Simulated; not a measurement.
System: AlNi3.

Space group Pm-3m; spin-polarised. Net moment 0.9 μB in the 4-atom cell of the calculation; other magnetic orders weren't tried. r2SCAN tends to overestimate the moments of metals. The cell comes from a database of computed structures, not from a measurement.

```
Al Ni
1.0
     3.52305    0.00000    0.00000
     0.00000    3.52305    0.00000
     0.00000    0.00000    3.52305
Al Ni
1 3
Direct
  0.00000 0.00000 0.00000
  0.00000 0.50000 0.50000
  0.50000 0.00000 0.50000
  0.50000 0.50000 0.00000
```

These are results of DFT r2SCAN, scalar-relativistic, plane waves, PAW, not measurements.

Q: Which states lie at the band edges, or at the Fermi level if it is a metal?

A: The calculation finds no gap at the Fermi level.
The states at the Fermi level: Ni 3d (85 %) by Löwdin projection on a minimal orbital set; in space Ni over 95 % and Al little.

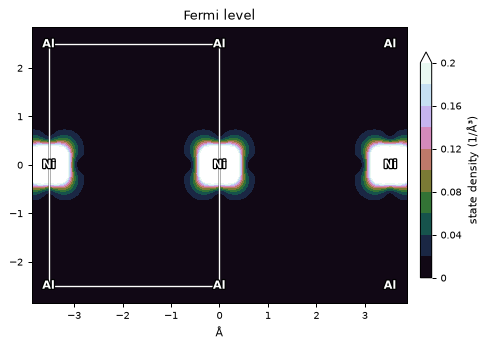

Computed densities of these states (window −0.25 to +0.25 eV about the Fermi level) on the (101) plane of the conventional cell.

Core electrons are frozen (PAW), so the fields are smoothed inside the atomic spheres.

Cost of the run: 2.9 s on 2 threads of AMD EPYC 9R45 96-Core Processor (Zen 5), with other jobs on the host, peak memory 0.59 GiB.
